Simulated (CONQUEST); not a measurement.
# Te2Pt (Moncheite) (P1) in CONQUEST: convergence with scf tolerance

Aim: find how far scf tolerance must go before the results for Te2Pt (Moncheite) settle, at PBEsol. This setting moves, with any that are tied to it; all else stays.

Program: CONQUEST 1.3. These are calculated values, not measurements. Logs are shortened: lines on timing, memory, paths and dates and some standing lists are left out, and cuts for length are marked.

## 1. The cell of the first run

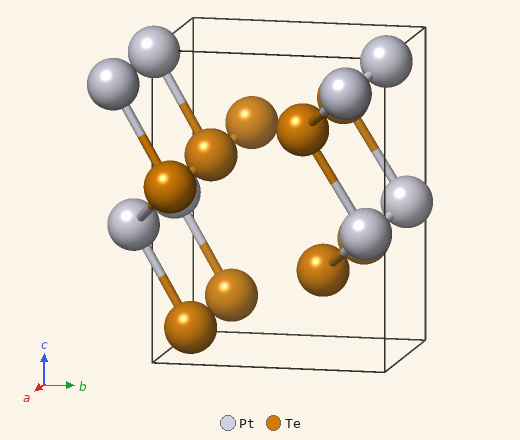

The structure, seen slightly off an axis (platinum light grey, tellurium orange).

The cell isn't the ideal one: atoms moved at random.

## 2. With scf tolerance 0.01

Contents of Conquest_input:

```
IO.Title Te2Pt
IO.Coordinates coords.dat
IO.FractionalAtomicCoords T
IO.Iprint 2
IO.Iprint_init 1
General.NumberOfSpecies 2
General.PseudopotentialType hamann
AtomMove.TypeOfRun static
AtomMove.FullStress T
Grid.GridCutoff 120
DM.SolutionMethod diagon
Diag.MPMesh T
Diag.GammaCentred T
Diag.MPMeshX 5
Diag.MPMeshY 4
Diag.MPMeshZ 3
Diag.kT 0.00183747
minE.SCTolerance 0.01
SC.MaxIters 100
IO.AtomChargeOutput T
%block ChemicalSpeciesLabel
1 195.080 Pt
2 127.600 Te
%endblock
```

Contents of coords.dat:

```
    7.5778017597     0.0000000000     0.0000000000
    0.0000000000     9.8284655742     0.0000000000
    0.0000000000     0.0000000000    13.1251376569
6
  0.4751615000   0.0033600000   0.4907965000 1 T T T
  0.9751615000   0.0033600000   0.9907965000 1 T T T
  0.0155110000   0.7381950000   0.3200120000 2 T T T
  0.5155110000   0.7381950000   0.8200120000 2 T T T
  0.0065585000   0.2542480000   0.6730855000 2 T T T
  0.5065585000   0.2542480000   0.1730855000 2 T T T
```

Potentials or basis: PseudoDojo NC PBEsol, DZP, grid cutoff 120 Ha.

Launch:

```
OMP_NUM_THREADS=1 Conquest
```

The program printed:

```text
Simulation cell dimensions:     7.5778 a0 x     9.8285 a0 x    13.1251 a0

      Atomic coordinates (a0)
         Atom         X         Y         Z  Species
            1    3.6007    0.0330    6.4418        1
            2    7.3896    0.0330   13.0043        1
            3    0.1175    7.2553    4.2002        2
            4    3.9064    7.2553   10.7628        2
            5    0.0497    2.4989    8.8343        2
            6    3.8386    2.4989    2.2718        2

         Monkhorst-Pack mesh:   5 x   4 x   3 gamma-centred
        This calculation includes non-local pseudopotentials,
         with a maximum core radius of      7.20632768

    Job title: Te2Pt
    Job to be run: static calculation

[... 5 lines left out ...]
      Using Fermi-Dirac smearing

    Integration grid size:     40 x   60 x   72

    Integration grid spacing:  0.189 a0 x 0.164 a0 x 0.182 a0

    Number of species:  2
    --------------------------------------------------------
    |   #  mass (au)  Charge (e)  SF Rad (a0)  NSF  Label  |
    --------------------------------------------------------
    |   1    195.080      18.000        7.578   19  Pt     |
    |   2    127.600      16.000        7.199   18  Te     |
    --------------------------------------------------------
          SCF tolerance:                 0.01000000
          SCF iterations:               100

    LibXC version:  6. 2. 2
    Using the GGA functional Perdew, Burke & Ernzerhof SOL
    Using the GGA functional Perdew, Burke & Ernzerhof SOL

           radial cut-off to be used is taken to be max PAO cut-off radius for this species:    7.206328

           greatest ang. mom. for making density from PAOs:  2

           radial cut-off to be used is taken to be max PAO cut-off radius for this species:    6.869827

           greatest ang. mom. for making density from PAOs:  2
    Minimum blocs/proc is     2700. Maximum blocs/proc is     2700
    set_atom_dens: In set_atomic_density, electrons :     100.000000000000
 matrix_size & matrix_size_padH =          110         110

    Screened ion int: energy:    -514.989055161634 Ha

    new_SC_potl: Starting.  Tolerance:  0.10000E-01

    PulayMixSC: Starting Pulay mixing, A_up =  0.500 A_dn =  0.500
    PulayMixSC: Spin non-polarised calculation.
          Harris-Foulkes Energy            :      -679.858688808557986 Ha
          GroundState Energy (E-(1/2)TS)   :      -679.858944922426872 Ha
          Free Energy (E-TS)               :      -679.859201036295872 Ha
          DFT Total Energy                 :      -679.734549138719103 Ha
          Total number of electrons        :       100.000000000000853
    PulayMixSC: Pulay iteration     1 residual:              0.18594E-02
    PulayMixSC: reached SCF residual of  0.18594E-02 after      1 iterations
      | Number of electrons      =       100.000000
      |* band energy as 2Tr[K.H] =      -114.304783117328583 Ha
      |  screened ion-ion energy =      -514.989055161633814 Ha
      |  Ha correction           =        -0.154302722374020 Ha
      |  XC correction           =       -50.564850529595503 Ha
      | GS Energy as E-(1/2)TS   =      -679.858944922426872 Ha
      | Free Energy as E-TS      =      -679.859201036295872 Ha
      |* Harris-Foulkes energy   =      -679.858688808557986 Ha
      |* DFT total energy        =      -679.734549138719103 Ha
      |  estimated accuracy      =        -0.124139669838883 Ha

    force: Forces on atoms (Ha/a0)
    force:  Atom   X              Y              Z
    force:     1  -0.0306523767   0.0074145380  -0.0060483835
    force:     2  -0.0306523767   0.0074145380  -0.0060483835
    force:     3  -0.0043590417   0.1497068987  -0.0096730909
    force:     4  -0.0043590417   0.1497068987  -0.0096730909
    force:     5  -0.0081003600  -0.1426755559   0.0004449959
    force:     6  -0.0081003600  -0.1426755559   0.0004449959

    force: Maximum force :        0.14970690(Ha/a0) on atom         3 in y direction
    force: Force Residual:        0.12107571 Ha/a0
    force: Total stress:         79.80078975    -0.30335931     0.12495115 GPa
                            -0.30335931    78.30586301     2.72214750
                             0.12495115     2.72214750    79.44768296
    force: Average pressure:    -79.18477857 GPa

    force: Finished force
    get_E_and_F: Change in energy during last step of electronic optimisation: -0.67986E+03

    BIBLIOGRAPHY: Please consider citing the following references in the conquest.bib file

    CONQUEST:         Bowler2002pt, Miyazaki2004, Nakata2020
    Basis:            Bowler2019
    DM:               Bowler:2006xr
    Pseudopotentials: Hamann2013, Bowler2019
    XC references from LibXC:
```

Run time: 43 s. Hardware: 1 thread of AMD EPYC 7B13 (Zen 3), shared host; peak memory 1.2 GiB.

Results:

```yaml
Free_energy: -18499.9113 eV
Band_gap_on_the_k_mesh: none (metal or under the smearing width)
Mulliken_charges: Pt -0.28; Te +0.13, +0.15 e
```

## 3. With scf tolerance 0.001

Conquest_input, as its differences from that of step 2:

```diff
@@ -17,3 +17,3 @@
 Diag.kT 0.00183747
-minE.SCTolerance 0.01
+minE.SCTolerance 0.001
 SC.MaxIters 100
```

coords.dat is that of step 2.

Potentials or basis: PseudoDojo NC PBEsol, DZP, grid cutoff 120 Ha.

Launch:

```
OMP_NUM_THREADS=1 Conquest
```

Run time: 51 s. Hardware: 1 thread of AMD EPYC 7B13 (Zen 3), shared host; peak memory 1.2 GiB.

What came out:

| Item | Value |
| --- | --- |
| Free energy | -18499.1462 eV |
| Band gap on the k mesh | none (metal or under the smearing width) |
| Mulliken charges | Pt -0.31; Te +0.14, +0.17 e |

## 4. With scf tolerance 0.0001

Conquest_input, as its differences from that of step 3:

```diff
@@ -17,3 +17,3 @@
 Diag.kT 0.00183747
-minE.SCTolerance 0.001
+minE.SCTolerance 0.0001
 SC.MaxIters 100
```

coords.dat is that of step 3.

Launch:

```
OMP_NUM_THREADS=1 Conquest
```

Wall time 61 s (1 thread of AMD EPYC 7B13 (Zen 3), shared host); peak memory 1.2 GiB.

It converged, with:

```
Free energy            : -18498.9032 eV
Pressure               : 5.5 GPa
Band gap on the k mesh : none (metal or under the smearing width)
Mulliken charges       : Pt -0.56; Te +0.27, +0.29 e
```

## 5. With scf tolerance 1e-05

Conquest_input, as its differences from that of step 4:

```diff
@@ -17,3 +17,3 @@
 Diag.kT 0.00183747
-minE.SCTolerance 0.0001
+minE.SCTolerance 1e-05
 SC.MaxIters 100
```

coords.dat is that of step 4.

Launch:

```
OMP_NUM_THREADS=1 Conquest
```

It took 64 s on 1 thread of AMD EPYC 7B13 (Zen 3), shared host; peak memory 1.2 GiB.

It converged, with:

```yaml
Free_energy: -18498.9028 eV
Pressure: 6.2 GPa
Band_gap_on_the_k_mesh: none (metal or under the smearing width)
Mulliken_charges: Pt -0.57; Te +0.29, +0.28 e
```

## 6. With scf tolerance 1e-06

Conquest_input, as its differences from that of step 5:

```diff
@@ -17,3 +17,3 @@
 Diag.kT 0.00183747
-minE.SCTolerance 1e-05
+minE.SCTolerance 1e-06
 SC.MaxIters 100
```

coords.dat is that of step 5.

Potentials or basis: PseudoDojo NC PBEsol, DZP, grid cutoff 120 Ha.

Launch:

```
OMP_NUM_THREADS=1 Conquest
```

Run time: 72 s. Hardware: 1 thread of AMD EPYC 7B13 (Zen 3), shared host; peak memory 1.2 GiB.

The run converged. Its results:

* Free energy: -18498.9027 eV
* Pressure: 6.4 GPa
* Largest force: 2.154 eV/Å
* Band gap on the k mesh: none (metal or under the smearing width)
* Mulliken charges: Pt -0.57; Te +0.28, +0.29 e

## 7. With scf tolerance 1e-07

Conquest_input, as its differences from that of step 6:

```diff
@@ -17,3 +17,3 @@
 Diag.kT 0.00183747
-minE.SCTolerance 1e-06
+minE.SCTolerance 1e-07
 SC.MaxIters 100
```

coords.dat is that of step 6.

Launch:

```
OMP_NUM_THREADS=1 Conquest
```

Run time: 81 s. Hardware: 1 thread of AMD EPYC 7B13 (Zen 3), shared host; peak memory 1.2 GiB.

Results (log left out):

| Quantity | Value |
| --- | --- |
| Free energy | -18498.9027 eV |
| Pressure | 6.4 GPa |
| Largest force | 2.154 eV/Å |
| Band gap on the k mesh | none (metal or under the smearing width) |
| Mulliken charges | Pt -0.57; Te +0.28, +0.29 e |

## 8. With scf tolerance 1e-08

Conquest_input, as its differences from that of step 7:

```diff
@@ -17,3 +17,3 @@
 Diag.kT 0.00183747
-minE.SCTolerance 1e-07
+minE.SCTolerance 1e-08
 SC.MaxIters 100
```

coords.dat is that of step 7.

Launch:

```
OMP_NUM_THREADS=1 Conquest
```

Wall time 85 s (1 thread of AMD EPYC 7B13 (Zen 3), shared host); peak memory 1.2 GiB.

Results (log left out):

```yaml
Free_energy: -18498.9027 eV
Pressure: 6.4 GPa
Largest_force: 2.154 eV/Å
Band_gap_on_the_k_mesh: none (metal or under the smearing width)
Mulliken_charges: Pt -0.57; Te +0.28, +0.29 e
```

## 9. With scf tolerance 1e-09

Conquest_input, as its differences from that of step 8:

```diff
@@ -17,3 +17,3 @@
 Diag.kT 0.00183747
-minE.SCTolerance 1e-08
+minE.SCTolerance 1e-09
 SC.MaxIters 100
```

coords.dat is that of step 8.

Potentials or basis: PseudoDojo NC PBEsol, DZP, grid cutoff 120 Ha.

Launch:

```
OMP_NUM_THREADS=1 Conquest
```

It took 95 s on 1 thread of AMD EPYC 7B13 (Zen 3), shared host; peak memory 1.2 GiB.

It converged, with:

| Item | Value |
| --- | --- |
| Free energy | -18498.9027 eV |
| Pressure | 6.4 GPa |
| Largest force | 2.154 eV/Å |
| Band gap on the k mesh | none (metal or under the smearing width) |
| Mulliken charges | Pt -0.57; Te +0.28, +0.29 e |

## 10. Result

```tsv
scf tolerance	energy less the tightest run, at zero smearing (meV/atom)	SCF cycles	CPU time (s)	peak memory (GiB)
0.01	-168.56	1	43	1.2
0.001	-40.67	3	51	1.2
0.0001	-0.07	5	61	1.2
1e-05	-0.01	6	64	1.2
1e-06	0.00	8	72	1.2
1e-07	0.00	10	81	1.2
1e-08	0.00	11	85	1.2
1e-09	0.00	13	95	1.2
```

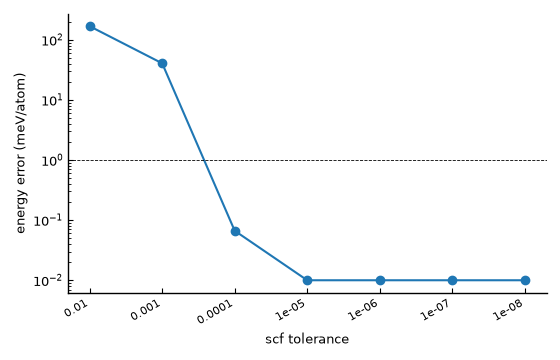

Size of the energy error against the tightest run, which is left out; errors under 0.01 meV/atom are drawn at 0.01, and the dashed line marks 1 meV/atom.

Against the tightest run, the energy stays within 1 meV/atom from 0.0001 on. The tightest run that finished is the yardstick and may itself not be fully converged.

Caveats: the basis of atomic orbitals isn't converged, which shifts pressures, moduli and gaps.
